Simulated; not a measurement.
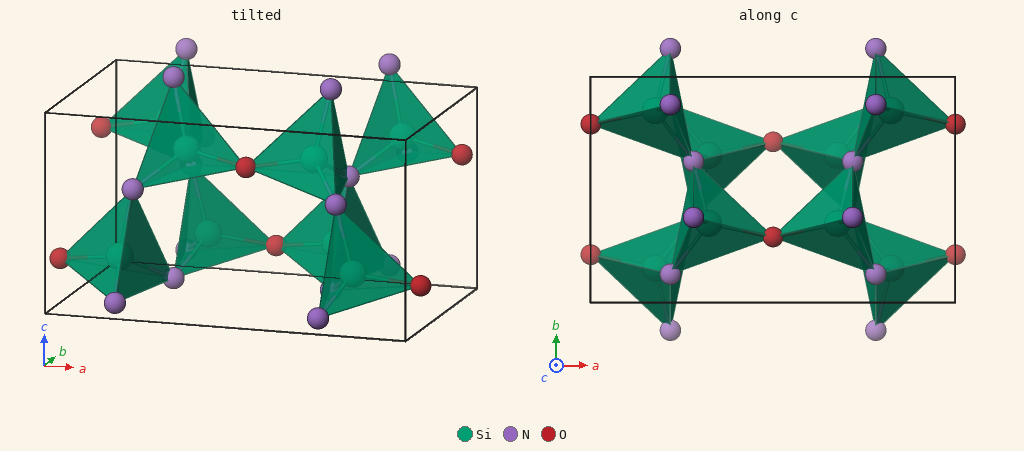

Structure drawing (polyhedral), viewed slightly off an axis and along the c axis. The conventional unit cell is outlined; an atom on or near a face, edge or corner is repeated at each equivalent position. Some neighbours outside the box are added.

Si$_{2}$N$_{2}$O, space group Cmc2_1 (No. 36), a = 8.887 Å, b = 5.500 Å, c = 4.856 Å, α = 90.00°, β = 90.00°, γ = 90.00°. Its origin is a structure listed in the Materials Project. Earlier steps of the study, as a rule a relaxation of our own, may have changed the cell and positions, so they can lie some per cent off the listed ones. The program was used for an electronic-structure calculation on it.

This one geometry was computed with an electronic-structure code (DFT, plane waves, PAW) at four levels of theory: HSE06, r2SCAN, PBE0 and PBE. It was relaxed beforehand with r2SCAN.

### Which level gives the highest pressure at this volume, and what does that say about its equilibrium volume?

Highest: PBE (5.3 GPa), which points to the largest equilibrium volume. Lowest, with the smallest volume: HSE06 (-0.2 GPa), r2SCAN (0.0 GPa) and PBE0 (-0.4 GPa). Levels within 0.5 GPa of each other can't be told apart.

### How does the band gap change with the level of theory?

PBE: a gap of 5.11 eV, direct; r2SCAN: a gap of 5.61 eV, direct; HSE06: a gap of 6.61 eV, direct; PBE0: a gap of 7.36 eV, direct.

### Collect the results in a table.

| level | cutoff (eV) | k-mesh of the run's cell | gap (eV) | pressure (GPa) |
| --- | --- | --- | --- | --- |
| HSE06 | 420 | 4×4×4 | 6.61 | -0.2 |
| r2SCAN | 500 | 6×6×6 | 5.61 | 0.0 |
| PBE0 | 420 | 4×4×4 | 7.36 | -0.4 |
| PBE | 420 | 6×6×6 | 5.11 | 5.3 |

Gaps are taken on the k-mesh, the band path or extra points of each run.

Wall time of the runs with 10 atoms in the input: PBE band structure, 3.3 s; r2SCAN single point, 4.5 s; HSE06 single point, 40 s; PBE0 single point, 41 s. They ran on 4 threads of AMD EPYC 9B45 (Zen 5). Launch command: `dft run input.yaml --threads 4 --pin off --max-ram 6451MiB --backend cpu --events-out ev --progress --plain --runs-dir out`. This isn't a like-for-like benchmark. The hosts were shared, and the program was a development build.
